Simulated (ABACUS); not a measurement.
# Cr (P6_3/mmc) in ABACUS: notebook

The runs below take Cr through relaxation of cell and atoms, with LDA, PBE, PBEsol, AM05.

Program: ABACUS 3.10.1. These are calculated values, not measurements. Logs are shortened: lines on timing, memory, paths and dates and some standing lists are left out, and cuts for length are marked.

### 1 The crystal as given

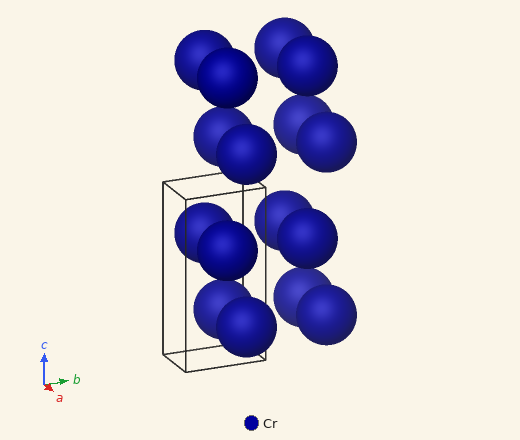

The structure, seen slightly off an axis (chromium blue).

This isn't the form of Cr at room conditions, which is bcc.

### 2 Relaxation of cell and atoms, LDA, collinear spin, ferromagnetic start, target pressure -2 GPa, at which the enthalpy is minimised

File INPUT:

```
INPUT_PARAMETERS
suffix              Cr
calculation         cell-relax
basis_type          pw
pseudo_dir          ./
symmetry            1
dft_functional      pz
ecutwfc             95
pseudo_rcut         7
nspin               2
nbands              21
ks_solver           dav
smearing_method     fd
smearing_sigma      0.00367493
scf_thr             1e-08
scf_nmax            100
mixing_type         broyden
mixing_beta         0.4
cal_force           1
cal_stress          1
relax_nmax          60
force_thr_ev        0.01
relax_method        cg
out_stru            1
stress_thr          0.5
press1              -20
press2              -20
press3              -20
kpar                4
```

File STRU:

```
ATOMIC_SPECIES
Cr 51.9961 Cr_ONCV_PBE-1.2.upf

LATTICE_CONSTANT
1.8897261246

LATTICE_VECTORS
2.7140000000 0.0000000000 0.0000000000
-1.3570000000 2.3503929459 0.0000000000
0.0000000000 0.0000000000 4.4100000000

ATOMIC_POSITIONS
Direct

Cr
0.0
2
0.6666666667 0.3333333333 0.7500000000 1 1 1 mag 3
0.3333333333 0.6666666667 0.2500000000 1 1 1 mag 3
```

File KPT:

```
K_POINTS
0
Gamma
8 8 4 0 0 0
```

Potentials or basis: SG15 ONCV 1.2 PBE, plane waves.

The run is started by

```
OMP_NUM_THREADS=1 mpirun -np 4 abacus > log
```

running log:

```text
ABACUS v3.10.1

               Atomic-orbital Based Ab-initio Computation at UStc

 ------------------------------------------------------------------------------------

 READING GENERAL INFORMATION
                           global_out_dir = OUT.Cr/
                           global_in_card = INPUT
                               pseudo_dir = ./
                              orbital_dir =
                                    DSIZE = 4
                                    GSIZE = 1

 READING UNITCELL INFORMATION
                                    ntype = 1
                  lattice constant (Bohr) = 1.88973
              lattice constant (Angstrom) = 1

 READING ATOM TYPE 1
                               atom label = Cr
                      L=0, number of zeta = 1
                      L=1, number of zeta = 1
                      L=2, number of zeta = 1
             number of atom for this type = 2
               magnetization of element 1 = 3

                        TOTAL ATOM NUMBER = 2
DIRECT COORDINATES
    atom                   x                   y                   z     mag                  vx                  vy                  vz
taud_Cr1            0.6666666667        0.3333333333        0.7500000000  3.0000        0.0000000000        0.0000000000        0.0000000000
taud_Cr2            0.3333333333        0.6666666667        0.2500000000  3.0000        0.0000000000        0.0000000000        0.0000000000

                          Volume (Bohr^3) = 189.839
                             Volume (A^3) = 28.1312

 Lattice vectors: (Cartesian coordinate: in unit of a_0)
               +2.714                  +0                  +0
               -1.357            +2.35039                  +0
                   +0                  +0               +4.41
 Reciprocal vectors: (Cartesian coordinate: in unit of 2 pi/a_0)
             +0.36846            +0.21273                  -0
                   -0           +0.425461                  -0
                   +0                  -0           +0.226757
 The esolver type has been set to : ksdft_pw

                PAO radial cut off (Bohr) = 7

 Read in pseudopotential file is Cr_ONCV_PBE-1.2.upf
                     pseudopotential type = NC
          exchange-correlation functional = PBE
                 nonlocal core correction = 0
                        valence electrons = 14
                                     lmax = 2
                           number of zeta = 0
                     number of projectors = 6
                           L of projector = 0
                           L of projector = 0
                           L of projector = 1
                           L of projector = 1
                           L of projector = 2
                           L of projector = 2
 XC functional updated to : pz
          exchange-correlation functional = PZ
     initial pseudo atomic orbital number = 0
 The readin total magnetization is 6

 SETUP THE ELECTRONS NUMBER
            electron number of element Cr = 14
      total electron number of element Cr = 28
            AUTOSET number of electrons:  = 28
                           occupied bands = 14
                                   NBANDS = 21
                                   NLOCAL = 18

%%%%%%%%%%%%%%%%%%%%%%%%%%%%%%%%%%%%%%%%%%%%%%%%%%%%%%%%%%%%%%%%%%%%%%%%%%%%%%%%%%%%%%%%%%%%%%%%%%%%%%%%%%
 Warning: the number of valence electrons in pseudopotential > 6 for Cr: [Ar] 3d5 4s1
 Pseudopotentials with additional electrons can yield (more) accurate outcomes, but may be less efficient.
 If you're confident that your chosen pseudopotential is appropriate, you can safely ignore this warning.
%%%%%%%%%%%%%%%%%%%%%%%%%%%%%%%%%%%%%%%%%%%%%%%%%%%%%%%%%%%%%%%%%%%%%%%%%%%%%%%%%%%%%%%%%%%%%%%%%%%%%%%%%%

 SETUP THE PLANE WAVE BASIS
 energy cutoff for charge/potential (unit:Ry) = 380
            fft grid for charge/potential = [ 32, 32, 54 ]
                        fft grid division = [ 1, 1, 1 ]
        big fft grid for charge/potential = [ 32, 32, 54 ]
                                     nbxx = 55296
                                     nrxx = 55296

 SETUP PLANE WAVES FOR CHARGE/POTENTIAL
                    number of plane waves = 23739
                         number of sticks = 685

 PARALLEL PW FOR CHARGE/POTENTIAL
     PROC   COLUMNS(POT)             PW
        1            685          23739
 --------------- sum -------------------
        1            685          23739
                            number of |g| = 1174
                                  max |g| = 34.3422
                                  min |g| = 0

----------- Double Check Mixing Parameters Begin ------------
mixing_type: broyden
mixing_beta: 0.4
mixing_gg0: 1
mixing_gg0_min: 0.1
mixing_beta_mag: 1.6
mixing_gg0_mag: 0
mixing_ndim: 8
----------- Double Check Mixing Parameters End ------------

 LATTICE VECTORS: (CARTESIAN COORDINATE: IN UNIT OF A0)
               +2.714                  +0                  +0
               -1.357            +2.35039                  +0
                   +0                  +0               +4.41
                       right hand lattice = 1
                                   NORM_A = 2.714
                                   NORM_B = 2.714
                                   NORM_C = 4.41
                           ALPHA (DEGREE) = 90
                           BETA  (DEGREE) = 90
                           GAMMA (DEGREE) = 120

 The lattice vectors have been changed (STRU_SIMPLE.cif)

(for optimal symmetric configuration:)
                             BRAVAIS TYPE = 4
                     BRAVAIS LATTICE NAME = 04. Hexagonal cell
                                    ibrav = 4
                                    IBRAV = 4
                                  BRAVAIS = HEXAGONAL CELL
                       LATTICE CONSTANT A = 2.714
                                C/A RATIO = 1.62491
Original cell was already a primitive cell.
                        ROTATION MATRICES = 24
              PURE POINT GROUP OPERATIONS = 12
                   SPACE GROUP OPERATIONS = 24
                                       C2 = 3
                                       C3 = 2
                                       C4 = 0
                                       C6 = 0
                                       S1 = 3
                                       S3 = 0
                                       S4 = 0
                                       S6 = 2
                              POINT GROUP = D_3d
                                       C2 = 7
                                       C3 = 2
                                       C4 = 0
                                       C6 = 2
                                       S1 = 7
                                       S3 = 2
                                       S4 = 0
                                       S6 = 2
               POINT GROUP IN SPACE GROUP = D_6h

 SETUP K-POINTS
                                    nspin = 2
                   Input type of k points = Monkhorst-Pack(Gamma)
                                   nkstot = 256
                       right hand lattice = 1
(for reciprocal lattice: )
                             BRAVAIS TYPE = 4
                     BRAVAIS LATTICE NAME = 04. Hexagonal cell
                                    ibrav = 4
                       right hand lattice = 1
(for k-lattice: )
                             BRAVAIS TYPE = 4
                     BRAVAIS LATTICE NAME = 04. Hexagonal cell
                                    ibrav = 4
                       right hand lattice = 1
                        ROTATION MATRICES = 24
                               nkstot_ibz = 30
K-POINTS REDUCTION ACCORDING TO SYMMETRY
     IBZ    DIRECT_X    DIRECT_Y    DIRECT_Z  WEIGHT  ibz2bz
       1  0.00000000  0.00000000  0.00000000  0.0039       0
       2 -0.12500000  0.12500000  0.00000000  0.0234       1
       3 -0.25000000  0.25000000  0.00000000  0.0234       2
       4 -0.37500000  0.37500000  0.00000000  0.0234       3
       5  0.50000000  0.50000000  0.00000000  0.0117       4
       6 -0.12500000  0.25000000  0.00000000  0.0234       9
[... 22 lines left out ...]
      29  0.50000000  0.25000000  0.50000000  0.0234     146
      30  0.37500000  0.37500000  0.50000000  0.0234     147

                               nkstot now = 30
[... K-POINTS DIRECT COORDINATES: 30 rows ...]

           k-point number in this process = 8
       minimum distributed K point number = 7
[... stars of the k points ...]
                             nks(nspin=2) = 16
                          nkstot(nspin=2) = 60

[... K-POINTS CARTESIAN COORDINATES: 16 rows ...]

[... K-POINTS DIRECT COORDINATES: 16 rows ...]

 SETUP PLANE WAVES FOR WAVE FUNCTIONS
     energy cutoff for wavefunc (unit:Ry) = 95
              fft grid for wave functions = [ 32, 32, 54 ]
                    number of plane waves = 4247
                         number of sticks = 211

 PARALLEL PW FOR WAVE FUNCTIONS
     PROC   COLUMNS(POT)             PW
        1            211           4247
 --------------- sum -------------------
        1            211           4247

 SETUP NONLOCAL PSEUDOPOTENTIALS IN PLANE WAVE BASIS
 Cr non-local projectors:
 projector 1 L=0
 projector 2 L=0
 projector 3 L=1
 projector 4 L=1
 projector 5 L=2
 projector 6 L=2
      TOTAL NUMBER OF NONLOCAL PROJECTORS = 36

 Init Non-Local PseudoPotential table :
 Init Non-Local-Pseudopotential done.

                                     npwx = 2990

 -------------------------------------------
 STEP OF RELAXATION : 1
 -------------------------------------------
                                 init_chg = atomic

 PW ALGORITHM --------------- ION=   1  ELEC=   1--------------------------------
          total magnetism (Bohr mag/cell) = 3.63539
       absolute magnetism (Bohr mag/cell) = 3.63596
                        nelec for spin up = 15.8177
                      nelec for spin down = 12.1823

 Density error is 0.36857586012
                          Error Threshold = 0.01
----------------------------------------------------------
     Energy           Rydberg                 eV
----------------------------------------------------------
 E_KohnSham     -334.3627286313      -4549.2383082137
 E_Harris       -341.3497525587      -4644.3016456884
 E_Fermi        1.2544545467         17.0677297168
----------------------------------------------------------

 PW ALGORITHM --------------- ION=   1  ELEC=   2--------------------------------
          total magnetism (Bohr mag/cell) = 2.093061397
       absolute magnetism (Bohr mag/cell) = 2.09932845499
                        nelec for spin up = 15.0465306985
                      nelec for spin down = 12.9534693015
[... 763 lines left out ...]
----------------------------------------------------------------
 TOTAL-STRESS (KBAR)
----------------------------------------------------------------
       -21.0672068925        -0.0000000000         0.0000000000
         0.0000000000       -21.0672068919        -0.0000000000
         0.0000000000         0.0000000000        23.5631605547
----------------------------------------------------------------
 TOTAL-PRESSURE: -6.190418 KBAR

 Largest gradient in force is 0.000000 eV/A.
 Threshold is 0.010000 eV/A.

 Largest gradient in stress is 43.563161 kbar.
 Threshold is 0.500000 kbar.

 Relaxation is not converged yet!
Too many Brent steps, let's do next CG step
DIRECT COORDINATES
    atom                   x                   y                   z     mag                  vx                  vy                  vz
taud_Cr1            0.6666666667        0.3333333333        0.7500000000  3.0000        0.0000000000        0.0000000000        0.0000000000
taud_Cr2            0.3333333333        0.6666666667        0.2500000000  3.0000        0.0000000000        0.0000000000        0.0000000000

                          Volume (Bohr^3) = 149.225135
                             Volume (A^3) = 22.112857

 Lattice vectors: (Cartesian coordinate: in unit of a_0)
            +2.390150           +0.000000           +0.000000
            -1.195075           +2.069931           -0.000000
            -0.000000           +0.000000           +4.469556
 Reciprocal vectors: (Cartesian coordinate: in unit of 2 pi/a_0)
            +0.418384           +0.241554           -0.000000
            -0.000000           +0.483108           -0.000000
            -0.000000           +0.000000           +0.223736

 -------------------------------------------
 STEP OF RELAXATION : 8
 -------------------------------------------
[... 1017 lines left out ...]
----------------------------------------------------------------
 TOTAL-STRESS (KBAR)
----------------------------------------------------------------
       -19.9006494847         0.0000000000        -0.0000000000
         0.0000000000       -19.9006494842         0.0000000000
        -0.0000000000        -0.0000000000       -19.5888802862
----------------------------------------------------------------
 TOTAL-PRESSURE: -19.796726 KBAR

 Largest gradient in force is 0.000000 eV/A.
 Threshold is 0.010000 eV/A.

 Largest gradient in stress is 0.411120 kbar.
 Threshold is 0.500000 kbar.

 Relaxation is converged!

 --------------------------------------------
 !FINAL_ETOT_IS -4551.5830934880787026 eV
 --------------------------------------------
```

Run time: 84 s. Hardware: 4 MPI ranks of Intel Xeon 6975P-C (Granite Rapids), shared host; peak memory 0.44 GiB.

What came out:

* Free energy: -4551.5831 eV
* Relaxed volume: 11.19 Å³/atom
* Relaxed cell: a = 2.431 Å, b = 2.431 Å, c = 4.370 Å, α = 90.00°, β = 90.00°, γ = 120.00°
* Space group after relaxing (to 0.05 Å): P6_3/mmc (No. 194)
* Energy change on relaxing (the enthalpy is what falls): -513.2 meV/atom
* Ionic steps: 16
* Pressure after relaxing: -2.0 GPa
* Band gap on the k mesh: none (metal or under the smearing width)
* Net moment: 0.00 μB per cell
* Absolute moment: 0.00 μB per cell

Step by step:
```csv
step,energy change (eV),largest force (eV/Å),pressure (GPa),volume (Å³)
1,0.0000,0.0000,-40.22,28.13
2,1.4040,0.0000,163.70,16.20
3,-0.9409,0.0000,-4.43,22.54
4,-0.9456,0.0000,-2.25,22.36
5,-1.0034,0.0000,-1.54,22.30
6,-0.8403,0.0000,7.77,21.94
7,-1.0249,0.0000,-0.62,22.25
8,-0.9942,0.0000,2.46,22.11
9,-1.0176,0.0000,-6.09,22.72
10,-1.0204,0.0000,-3.93,22.55
11,-1.0268,0.0000,-0.84,22.28
12,-1.0268,0.0000,-0.89,22.29
13,-1.0264,0.0000,-1.94,22.36
14,-1.0266,0.0000,-1.76,22.35
15,-1.0263,0.0000,-2.10,22.38
16,-1.0264,0.0000,-1.98,22.37
```

Final structure:
```xyz
2
Lattice="2.4314 0.0000 0.0000 -1.2157 2.1057 0.0000 0.0000 0.0000 4.3695" Properties=species:S:1:pos:R:3 pbc="T T T"
Cr    1.2157    0.7019    3.2771
Cr    0.0000    1.4038    1.0924
```

Levels at points of the mesh, in eV from the Fermi level:
Spin up:
```csv
k point,band 12,band 13,band 14,band 15,band 16,band 17
"(0.00, 0.00, 0.00)",-0.40,-0.40,-0.33,-0.03,-0.03,1.19
"(0.50, 0.50, 0.00)",-1.12,-0.61,-0.33,-0.20,2.55,3.22
"(0.00, 0.00, 0.50)",-1.81,-0.37,-0.37,-0.37,-0.37,2.00
"(0.50, 0.50, 0.50)",-2.78,1.02,1.02,1.41,1.41,3.30
```
Spin down:
```csv
k point,band 10,band 11,band 12,band 13,band 14,band 15,band 16,band 17,band 18,band 19
"(0.00, 0.00, 0.00)",-4.44,-1.38,-0.40,-0.40,-0.33,-0.03,-0.03,1.19,1.19,2.44
"(0.50, 0.50, 0.00)",-3.82,-3.82,-1.12,-0.61,-0.33,-0.20,2.55,3.22,3.36,4.55
"(0.00, 0.00, 0.50)",-5.97,-1.81,-1.81,-0.37,-0.37,-0.37,-0.37,2.00,2.00,2.00
"(0.50, 0.50, 0.50)",-4.36,-2.78,-2.78,1.02,1.02,1.41,1.41,3.30,3.30,3.75
```

Caveat: the volume moved by over 15 % at a fixed basis, so the end points are rough; the starting moments collapsed, and a magnetic state may lie lower; the potentials were made for another functional, which shifts forces and pressure. Zero-point motion and thermal expansion aren't in these numbers.

### 3 Relaxation of cell and atoms, PBE, collinear spin, ferromagnetic start, target pressure -2 GPa, at which the enthalpy is minimised

INPUT: that of step 2 with these lines changed.

```diff
@@ -6,3 +6,3 @@
 symmetry            1
-dft_functional      pz
+dft_functional      pbe
 ecutwfc             95
```

STRU is that of step 2.

KPT is that of step 2.

Potentials or basis: SG15 ONCV 1.2 PBE, plane waves.

The run is started by

```
OMP_NUM_THREADS=1 mpirun -np 4 abacus > log
```

Run time: 97 s. Hardware: 4 MPI ranks of Intel Xeon 6975P-C (Granite Rapids), shared host; peak memory 0.44 GiB.

The run converged. Its results:

```yaml
Free_energy: -4558.6956 eV
Relaxed_volume: 12.05 Å³/atom
Relaxed_cell: a = 2.493 Å, b = 2.493 Å, c = 4.477 Å, α = 90.00°, β = 90.00°, γ = 120.00°
Space_group_after_relaxing_to_0.05_Å: P6_3/mmc (No. 194)
Energy_change_on_relaxing_the_enthalpy_is_what_falls: -216.6 meV/atom
Ionic_steps: 17
Pressure_after_relaxing: -2.0 GPa
Band_gap_on_the_k_mesh: none (metal or under the smearing width)
Net_moment: 0.00 μB per cell
Absolute_moment: 0.00 μB per cell
```

Step by step:
```tsv
step	energy change (eV)	largest force (eV/Å)	pressure (GPa)	volume (Å³)
1	0.0000	0.0000	-21.43	28.13
2	-0.1406	0.0000	29.72	21.53
3	-0.3442	0.0000	0.83	23.88
4	-0.3442	0.0000	0.83	23.88
5	-0.3821	0.0000	-6.23	24.57
6	-0.3886	0.0000	-9.41	24.92
7	-0.4155	0.0000	-7.31	24.69
8	-0.4182	0.0000	-6.78	24.63
9	-0.4285	0.0000	-4.24	24.33
10	-0.4294	0.0000	-3.92	24.29
11	-0.4310	0.0000	-3.27	24.23
12	-0.4326	0.0000	-2.36	24.13
13	-0.4331	0.0000	-2.13	24.11
14	-0.4331	0.0000	-2.13	24.10
15	-0.4331	0.0000	-2.07	24.10
16	-0.4334	0.0000	-1.94	24.08
17	-0.4333	0.0000	-2.03	24.09
```

Final structure:
```
Cr
1.0
     2.49268    0.00000    0.00000
    -1.24634    2.15873    0.00000
     0.00000    0.00000    4.47722
Cr
2
Direct
  0.66667 0.33333 0.75000
  0.33333 0.66667 0.25000
```

Levels at points of the mesh, in eV from the Fermi level:
Spin up:
```tsv
k point	band 12	band 13	band 14	band 15	band 16	band 17
(0.00, 0.00, 0.00)	-0.39	-0.35	-0.35	-0.03	-0.03	1.05
(0.50, 0.50, 0.00)	-0.98	-0.64	-0.33	-0.15	2.23	2.80
(0.00, 0.00, 0.50)	-1.64	-0.33	-0.33	-0.33	-0.33	1.75
(0.50, 0.50, 0.50)	-2.47	0.91	0.91	1.22	1.22	2.87
```
Spin down:
```csv
k point,band 11,band 12,band 13,band 14,band 15,band 16,band 17,band 18
"(0.00, 0.00, 0.00)",-1.24,-0.39,-0.35,-0.35,-0.03,-0.03,1.05,1.05
"(0.50, 0.50, 0.00)",-3.40,-0.98,-0.64,-0.33,-0.15,2.23,2.80,2.92
"(0.00, 0.00, 0.50)",-1.64,-1.64,-0.33,-0.33,-0.33,-0.33,1.75,1.75
"(0.50, 0.50, 0.50)",-2.47,-2.47,0.91,0.91,1.22,1.22,2.87,2.87
```

Caveat: the starting moments collapsed, and a magnetic state may lie lower.

(Part 1 of 2 ends here.)
